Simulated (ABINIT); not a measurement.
Optical-spectrum calculation, with input and output: Bi₂Te₂Se

Bi₂Te₂Se (R-3m, 5 atoms in the cell), computed with Kohn-Sham DFT of a periodic cell, LDA, HGH LDA (ABINIT 10.8.3).

The structure derives from a Materials Project entry. The run did not end well.

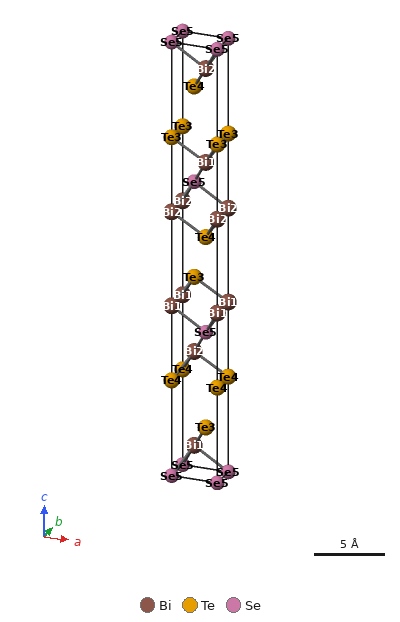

The structure as given in the input (ball-and-stick view of the cell 3 times as large as that of the calculation, set on its symmetry axes, seen slightly off an axis; atoms are numbered from 1 in the order of the input).

### Input
```
ndtset 3

pp_dirpath "./"
pseudos "Bi.hgh, Te.hgh, Se.hgh"

acell 3*1.0 Angstrom
rprim
     2.1609687617     1.2476358963    10.5855712543
    -2.1609687617     1.2476358963    10.5855712543
     0.0000000000    -2.4952717926    10.5855712543
ntypat 3
znucl 83 52 34
natom 5
typat 1 1 2 2 3
xred
   0.3917212400   0.3917212400   0.3917212400
   0.6082787600   0.6082787600   0.6082787600
   0.7804048700   0.7804048700   0.7804048700
   0.2195951300   0.2195951300   0.2195951300
            0.0            0.0            0.0

ecut 598.650497 eV

ngkpt 8 8 8
nshiftk 1
shiftk 0.0 0.0 0.0
istwfk *1

ixc 7

occopt 1

nstep 80
diemac 6.0

iomode 3
prteig 0
prtebands 0

nband1 14
tolvrs1 1.0e-12
prtden1 1
prtwf1 0
kptopt1 1

iscf2 -2
getden2 1
nband2 26
nbdbuf2 4
tolwfr2 1.0e-12
nstep2 120
prtden2 0
kptopt2 1

optdriver3 8
wfk_task3 "wfk_optics_fullbz"
getwfk3 2
nband3 22
kptopt3 1
prtevk3 1
inclvkb3 2
```

Launch command:
```bash
abinit run.abi > log 2>&1
```

### What the program printed
```
.Version 10.8.3 of ABINIT
 DATASET    1 : space group R-3 m (#166); Bravais hR (rhombohedral)
================================================================================
 Values of the parameters that define the memory need for DATASET  1.
     intxc =       0    ionmov =       0      iscf =       7    lmnmax =       6
     lnmax =       6     mgfft =      90  mpssoang =       3    mqgrid =    3001
     natom =       5  nloc_mem =       1    nspden =       1   nspinor =       1
    nsppol =       1      nsym =      12    n1xccc =       0    ntypat =       3
    occopt =       1   xclevel =       1
       mpw =        5733          nfft =      729000          nkpt =          65
================================================================================
================================================================================

 DATASET    2 : space group R-3 m (#166); Bravais hR (rhombohedral)
================================================================================
 Values of the parameters that define the memory need for DATASET  2.
     intxc =       0    ionmov =       0      iscf =      -2    lmnmax =       6
     lnmax =       6     mgfft =      90  mpssoang =       3    mqgrid =    3001
     natom =       5  nloc_mem =       1    nspden =       1   nspinor =       1
    nsppol =       1      nsym =      12    n1xccc =       0    ntypat =       3
    occopt =       1   xclevel =       1
       mpw =        5733          nfft =      729000          nkpt =          65
================================================================================
================================================================================

 DATASET    3 : space group R-3 m (#166); Bravais hR (rhombohedral)
================================================================================
 Values of the parameters that define the memory need for DATASET  3.
     intxc =       0    ionmov =       0      iscf =       7    lmnmax =       6
     lnmax =       6     mgfft =      90  mpssoang =       3    mqgrid =    3001
     natom =       5  nloc_mem =       1    nspden =       1   nspinor =       1
    nsppol =       1      nsym =      12    n1xccc =       0    ntypat =       3
    occopt =       1   xclevel =       1
       mpw =        5733          nfft =      729000          nkpt =          65
================================================================================
================================================================================

--------------------------------------------------------------------------------
------------- Echo of variables that govern the present computation ------------
--------------------------------------------------------------------------------
 -outvars: echo values of preprocessed input variables --------
            acell      1.8897261259E+00  1.8897261259E+00  1.8897261259E+00 Bohr
              amu      2.08980370E+02  1.27600000E+02  7.89600000E+01
           diemac      6.00000000E+00
             ecut      2.20000000E+01 Hartree
           getden1          0
           getden2          1
           getden3          0
           getwfk1          0
           getwfk2          0
           getwfk3          2
             iscf1          7
             iscf2         -2
             iscf3          7
                       outvar_i_n : Printing only first  50 k-points.
              ixc           7
           jdtset        1    2    3
                       outvar_i_n : Printing only first  50 k-points.
         kptrlatt        8    0    0      0    8    0      0    0    8
          kptrlen      6.53382260E+01
            natom           5
            nband1         14
            nband2         26
            nband3         22
           nbdbuf1          0
           nbdbuf2          4
           nbdbuf3          0
           ndtset           3
            ngfft          90      90      90
             nkpt          65
            nstep1         80
            nstep2        120
            nstep3         80
             nsym          12
           ntypat           3
        optdriver1          0
        optdriver2          0
        optdriver3          8
           prtden1          1
           prtden2          0
           prtden3          1
        prtebands           0
           prteig           0
           prtevk1          0
           prtevk2          0
           prtevk3          1
            prtwf1          0
            prtwf2          1
            prtwf3          1
            rprim      2.1609687617E+00  1.2476358963E+00  1.0585571254E+01
                      -2.1609687617E+00  1.2476358963E+00  1.0585571254E+01
                       0.0000000000E+00 -2.4952717926E+00  1.0585571254E+01
          spgroup         166
           tolvrs1     1.00000000E-12
           tolvrs2     0.00000000E+00
           tolvrs3     0.00000000E+00
           tolwfr1     0.00000000E+00
           tolwfr2     1.00000000E-12
           tolwfr3     0.00000000E+00
            typat      1  1  2  2  3
         wfk_task1          0
         wfk_task2          0
         wfk_task3          7
                       outvars : Printing only first  50 k-points.
           xangst     -3.0021488230E-17  5.6979860219E-17  1.2439779294E+01
                      -8.5022537334E-17  3.9506619240E-17  1.9316934469E+01
                      -5.4570836874E-17  5.8333924387E-17  2.4783094076E+01
                      -7.8650140805E-18  1.0119595065E-16  6.9736196871E+00
                       0.0000000000E+00  0.0000000000E+00  0.0000000000E+00
            xcart     -5.6732390648E-17  1.0767633051E-16  2.3507775932E+01
                      -1.6066931009E-16  7.4656690525E-17  3.6503715739E+01
                      -1.0312393615E-16  1.1023514094E-16  4.6833260356E+01
                      -1.4862722588E-17  1.9123263177E-16  1.3178231315E+01
                       0.0000000000E+00  0.0000000000E+00  0.0000000000E+00
             xred      3.9172124000E-01  3.9172124000E-01  3.9172124000E-01
                       6.0827876000E-01  6.0827876000E-01  6.0827876000E-01
                       7.8040487000E-01  7.8040487000E-01  7.8040487000E-01
                       2.1959513000E-01  2.1959513000E-01  2.1959513000E-01
                       0.0000000000E+00  0.0000000000E+00  0.0000000000E+00
            znucl       83.00000   52.00000   34.00000

================================================================================

 chkinp: Checking input parameters for consistency, jdtset=   1.

 chkinp: Checking input parameters for consistency, jdtset=   2.

 chkinp: Checking input parameters for consistency, jdtset=   3.

================================================================================
== DATASET  1 ==================================================================

--- !DatasetInfo
iteration_state: {dtset: 1, }
dimensions: {natom: 5, nkpt: 65, mband: 14, nsppol: 1, nspinor: 1, nspden: 1, mpw: 5733, }
cutoff_energies: {ecut:  22.0, pawecutdg:  -1.0, }
electrons: {nelect:   2.80000000E+01, charge:   0.00000000E+00, occopt:   1.00000000E+00, tsmear:   1.00000000E-02, }
meta: {optdriver: 0, ionmov: 0, optcell: 0, iscf: 7, paral_kgb: 0, }
...

 Exchange-correlation functional for the present dataset will be:
  LDA: Perdew-Wang 92 LSD fit to Ceperley-Alder data - ixc=7
  J.P.Perdew and Y.Wang, PRB 45, 13244 (1992)

 Real(R)+Recip(G) space primitive vectors, cartesian coordinates (Bohr,Bohr^-1):
 R(1)=  4.0836391  2.3576901 20.0038306  G(1)=  0.1224398  0.0706907  0.0166635
 R(2)= -4.0836391  2.3576901 20.0038306  G(2)= -0.1224398  0.0706907  0.0166635
 R(3)=  0.0000000 -4.7153803 20.0038306  G(3)=  0.0000000 -0.1413813  0.0166635
 Unit cell volume ucvol=  1.1555760E+03 bohr^3
 Angles (23,13,12)=  2.29215596E+01  2.29215596E+01  2.29215596E+01 degrees

 getcut: wavevector=  0.0000  0.0000  0.0000  ngfft=  90  90  90
         ecut(hartree)=     22.000   => boxcut(ratio)=   2.07492

--- Pseudopotential description ------------------------------------------------
- pspini: atom type   1  psp file is ./Bi.hgh
  83.00000   5.00000     10605                znucl, zion, pspdat
    3    1    2    0      2001   0.00000      pspcod,pspxc,lmax,lloc,mmax,r2well

 pspatm : COMMENT -
  the projectors are not normalized,
  so that the KB energies are not consistent with
  definition in PRB44, 8503 (1991).
  However, this does not influence the results obtained hereafter.

- pspini: atom type   2  psp file is ./Te.hgh
  52.00000   6.00000     10605                znucl, zion, pspdat
    3    1    2    0      2001   0.00000      pspcod,pspxc,lmax,lloc,mmax,r2well

 pspatm : COMMENT -
  the projectors are not normalized,
  so that the KB energies are not consistent with
  definition in PRB44, 8503 (1991).
  However, this does not influence the results obtained hereafter.

- pspini: atom type   3  psp file is ./Se.hgh
  34.00000   6.00000     10605                znucl, zion, pspdat
    3    1    2    0      2001   0.00000      pspcod,pspxc,lmax,lloc,mmax,r2well

 pspatm : COMMENT -
  the projectors are not normalized,
  so that the KB energies are not consistent with
  definition in PRB44, 8503 (1991).
  However, this does not influence the results obtained hereafter.

   4.49501250E+03                                ecore*ucvol(ha*bohr**3)
--------------------------------------------------------------------------------

================================================================================

--- !BeginCycle
iteration_state: {dtset: 1, }
solver: {iscf: 7, nstep: 80, nline: 4, wfoptalg: 0, }
tolerances: {tolvrs: 1.00E-12, }
...

     iter   Etot(hartree)      deltaE(h)  residm     vres2
 ETOT  1  -37.112653831212    -3.711E+01 6.993E-02 7.016E+03
 ETOT  2  -37.196086989914    -8.343E-02 1.679E-02 1.020E+04
 ETOT  3  -37.256018984462    -5.993E-02 8.420E-03 1.717E+03
 ETOT  4  -37.267331257944    -1.131E-02 7.207E-04 1.159E+01
 ETOT  5  -37.267630377074    -2.991E-04 8.737E-05 9.328E-01
 ETOT  6  -37.267644194818    -1.382E-05 4.157E-05 3.194E-02
 ETOT  7  -37.267645193703    -9.989E-07 1.838E-05 6.267E-04
 ETOT  8  -37.267645460928    -2.672E-07 1.097E-05 1.455E-04
 ETOT  9  -37.267645568990    -1.081E-07 4.815E-06 4.236E-05
 ETOT 10  -37.267645617884    -4.889E-08 2.908E-06 5.040E-06
 ETOT 11  -37.267645641183    -2.330E-08 1.259E-06 2.806E-06
 ETOT 12  -37.267645652620    -1.144E-08 7.692E-07 8.704E-08
 ETOT 13  -37.267645658292    -5.671E-09 3.294E-07 7.362E-07
 ETOT 14  -37.267645661146    -2.854E-09 2.036E-07 1.066E-08
 ETOT 15  -37.267645662582    -1.436E-09 8.648E-08 1.242E-07
 ETOT 16  -37.267645663312    -7.302E-10 5.397E-08 3.548E-08
 ETOT 17  -37.267645663684    -3.716E-10 2.277E-08 1.055E-08
 ETOT 18  -37.267645663874    -1.903E-10 1.434E-08 2.763E-10
 ETOT 19  -37.267645663972    -9.781E-11 6.015E-09 7.873E-10
 ETOT 20  -37.267645664020    -4.842E-11 3.817E-09 5.205E-11
 ETOT 21  -37.267645664047    -2.646E-11 1.592E-09 1.065E-09
 ETOT 22  -37.267645664059    -1.223E-11 1.017E-09 9.406E-10
 ETOT 23  -37.267645664066    -6.978E-12 4.221E-10 3.921E-11
 ETOT 24  -37.267645664070    -3.709E-12 2.713E-10 1.528E-10
 ETOT 25  -37.267645664070    -5.898E-13 1.120E-10 4.495E-12
 ETOT 26  -37.267645664071    -1.144E-12 7.248E-11 7.434E-10
 ETOT 27  -37.267645664071     6.395E-14 2.975E-11 6.428E-11
```

### What the run reported

| quantity | value |
| --- | --- |
| outcome | stopped at the time limit |
| space group (tolerance 0.01 Å) | R-3m (166) |
| hardware | 1 thread of AMD EPYC (Zen 3), 64 GiB of memory available, shared host |
| wall time | 36 min |
| peak memory | 0.31 GiB |

The run was cut off by its time limit, so the output is incomplete. Points of doubt noted for this run: cutoff too low for stress.
